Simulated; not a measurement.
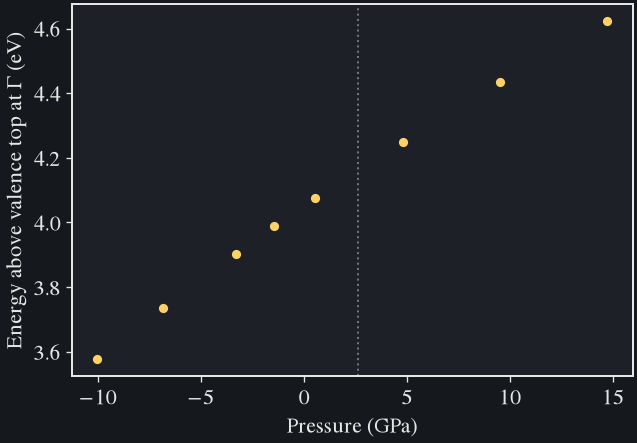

Lowest conduction level at Γ, counted from the valence-band top at Γ. One run is left out (dotted line).

System: wurtzite AlN, space group P6_3mc, 4 atoms in the cell. The cell is scaled at fixed shape and fractional positions. At 10.43 Å³/atom, a = 3.111 Å, c = 4.978 Å (hexagonal axes). Computed with an electronic-structure code: PBEsol, built-in PAW set, no spin polarisation, no spin-orbit coupling, 11×11×6 k mesh, 420 eV cutoff.

| pressure | Γ (eV) | volume (Å³/atom) |
| --- | --- | --- |
| −10.0 GPa | 3.58 | 11.06 |
| −6.8 GPa | 3.74 | 10.85 |
| −3.3 GPa | 3.90 | 10.64 |
| −1.4 GPa | 3.99 | 10.54 |
| 0.6 GPa | 4.07 | 10.43 |
| 4.8 GPa | 4.25 | 10.22 |
| 9.5 GPa | 4.43 | 10.01 |
| 14.7 GPa | 4.62 | 9.81 |

Q: Fill in the row for 2.6 GPa.

A: A fit through the other points gives 4.16 eV at Γ (a parabola). The run itself gives 4.16 eV, within 0.01 eV of the estimate.

The PAW data sets were made with another functional. LDA, GGA and most meta-GGA functionals understate gaps.

Timing: 9 timed runs behind this (inputs of 4 atoms) needed 4.4 to 50 s of wall time each (median 5 s), on one thread of Arm Neoverse V1 or Arm Neoverse V2. The hosts were shared, so the times are rough. The program was a development build.
